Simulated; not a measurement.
Take the following structure.

```yaml
crystal:
  lattice:
    - [6.27723, 0.00000, 0.00700]
    - [0.00000, 3.34966, 0.00000]
    - [-0.04477, 0.00000, 36.13790]
  atoms:
    - { symbol: Te, position: [0.07733, 0.75000, 0.44342] }
    - { symbol: Te, position: [0.92267, 0.25000, 0.55658] }
    - { symbol: Te, position: [0.56766, 0.25000, 0.45920] }
    - { symbol: Te, position: [0.43234, 0.75000, 0.54080] }
    - { symbol: Mo, position: [0.81752, 0.75000, 0.50232] }
    - { symbol: Mo, position: [0.18248, 0.25000, 0.49768] }
```

### Work out the structure from the coordinates.

The formula is Te$_{2}$Mo. It has 6 atoms to the cell (4 Te, 2 Mo). Each Te atom is coordinated by three Mo in a trigonal pyramidal arrangement at 2.66 to 2.79 Å. About every Mo there are six Te at 2.66 to 2.79 Å. Some metal-metal contacts may not be counted. The contacts within bonding distance build Te2Mo layers parallel to (001).

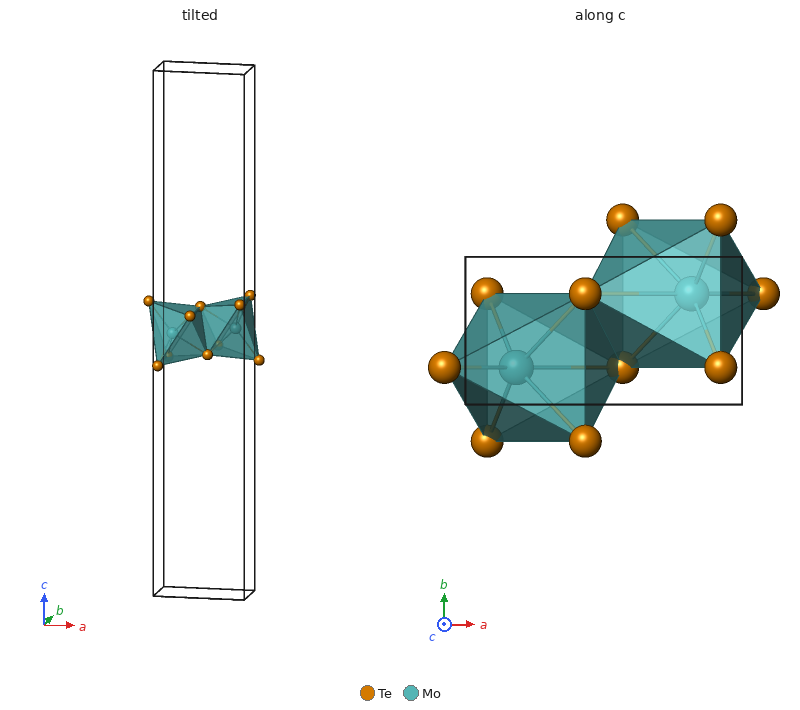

The crystal in a polyhedral representation, seen slightly off an axis and along the c axis. Lines trace the edges of the simulation cell. Some neighbours outside the box are added. Colours: tellurium orange, molybdenum teal.

The initial geometry was a structure listed in the Materials Project. Earlier steps of the study may have refined or changed the cell and positions. The program was used for an electronic-structure calculation on it.

A run of the LDA single point behind this (6 atoms in its input) took 16 min of wall time on one thread of Intel Xeon at 2.5 GHz (Skylake/Cascade Lake), with a peak memory of 2.2 GiB. Command: `dft run input.yaml --threads 1 --pin off --max-ram 2560MiB --backend cpu --events-out ev --progress --plain --runs-dir out`. The host was shared, and the program was a development build.
